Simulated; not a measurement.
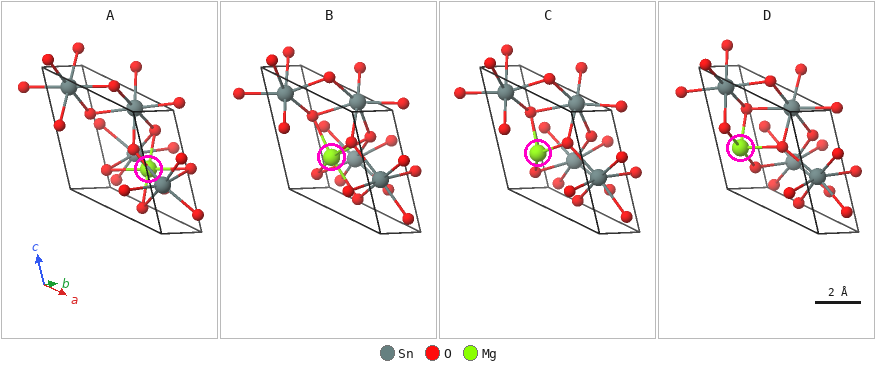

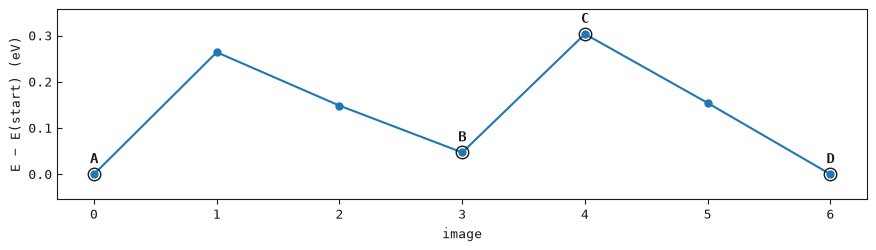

NEB run on a defect cell of composition MgSn₄O₈ (cell charge +2) (13 atoms in the cell). Images are numbered from 0 (start) to 6 (end). Frames A to D are images 0, 3, 4, 6. The picture is a ball-and-stick view of the simulation cell (origin moved), seen from a free direction. The moving atom is ringed, with any periodic copies. Bonds to atoms that aren't drawn are left out.

These are results of DFT PBE, scalar-relativistic, plane waves, PAW, not measurements.

Input file:
```yaml
crystal:
  lattice:
    - [-4.8265176762, 0.0, 3.2381666376]
    - [4.8265176762, 0.0, 3.2381666376]
    - [0.0, 4.8283676354, -3.2381666376]
  atoms:
    - { symbol: Sn, position: [0.2270043826, 0.7988116698, 0.5250351989] }
    - { symbol: Sn, position: [0.7738089538, 0.2019671183, 0.4749310248] }
    - { symbol: Sn, position: [-0.0013024753, -0.0004816243, -0.001795266] }
    - { symbol: Sn, position: [0.5013024753, 0.5004816243, 0.001795266] }
    - { symbol: O, position: [0.0578818324, 0.3370724779, 0.3329181089] }
    - { symbol: O, position: [0.4982001732, 0.7759857683, 0.3357041407] }
    - { symbol: O, position: [0.9337666959, 0.7685382807, 0.2003978896] }
    - { symbol: O, position: [0.451268039, 0.2149101786, 0.167634079] }
    - { symbol: O, position: [0.5473113669, 0.7836665973, 0.8324396052] }
    - { symbol: O, position: [0.0681391361, 0.2334063288, 0.7996378311] }
    - { symbol: O, position: [0.9403663209, 0.6625098945, 0.6643956145] }
    - { symbol: O, position: [0.5041470632, 0.2248982569, 0.6670946781] }
    - { symbol: Mg, position: [0.4977225746, 0.4976883255, 0.5000492689] }
total_charge: 2
basis:
  ecutwfc: 420
  xc_grid: 2
kpoints:
  mp_grid: { grid: [3, 3, 3], shift: [0.0, 0.0, 0.0] }
hamiltonian:
  xc: pbe
scf:
  occupations: { method: gaussian, width: 0.02 }
output:
  forces: true
neb:
  images: 5
  f_tol: 0.05
  max_iterations: 70
  order_check: false
  final_atoms:
    - { symbol: Sn, position: [0.2729956174, 0.7011883302, 0.4749648011] }
    - { symbol: Sn, position: [0.7261910462, 0.2980328817, 0.5250689752] }
    - { symbol: Sn, position: [-0.0013024753, -0.0004816243, -0.001795266] }
    - { symbol: Sn, position: [0.5013024753, 0.5004816243, 0.001795266] }
    - { symbol: O, position: [-0.0041470632, 0.2751017431, 0.3329053219] }
    - { symbol: O, position: [0.5596336791, 0.8374901055, 0.3356043855] }
    - { symbol: O, position: [0.9526886331, 0.7163334027, 0.1675603948] }
    - { symbol: O, position: [0.4318608639, 0.2665936712, 0.2003621689] }
    - { symbol: O, position: [0.5662333041, 0.7314617193, 0.7996021104] }
    - { symbol: O, position: [0.048731961, 0.2850898214, 0.832365921] }
    - { symbol: O, position: [1.0017998268, 0.7240142317, 0.6642958593] }
    - { symbol: O, position: [0.4421181676, 0.1629275221, 0.6670818911] }
    - { symbol: Mg, position: [0.0022774254, 0.0023116745, 0.4999507311] }
```

Command:
```bash
dft run input.yaml --threads 4 --pin off --max-ram 10240MiB --backend cpu --events-out ev --progress --plain --runs-dir out
```

Read off the barrier and say what moves.

Answer. The path has more than one stage, and so few images may leave a stage unresolved. The Mg atom travels furthest, 3.21 Å from end to end, along [−1 −1 0], on a straight line. At the highest image its nearest neighbour (O) is 1.95 Å away, against 1.97 Å at the start, and the surrounding atoms stand up to 0.32 Å off the mean of their end positions. The two ends have the same energy, and the highest point, image 4, lies 0.30 eV above the start. The profile has 2 maxima (images 1, 4) with a dip at image 3 (+0.05 eV), so the process runs in steps. The band converged in 9 iterations. The largest component of the band force went from 8 to 0.04 eV/Å. The climbing image converged on the top of the path. Its curvatures weren't checked.

Limits of the set-up: the periodic images lie only 5.8 Å apart, so the values are limited by the cell's size; the cell is charged, on a uniform background, and energies carry no finite-size correction.

The run took 3.4 min on 4 threads of Intel(R) Xeon(R) Platinum 8259CL CPU @ 2.50GHz (Skylake/Cascade Lake) (shared host), peak memory 1 GiB.
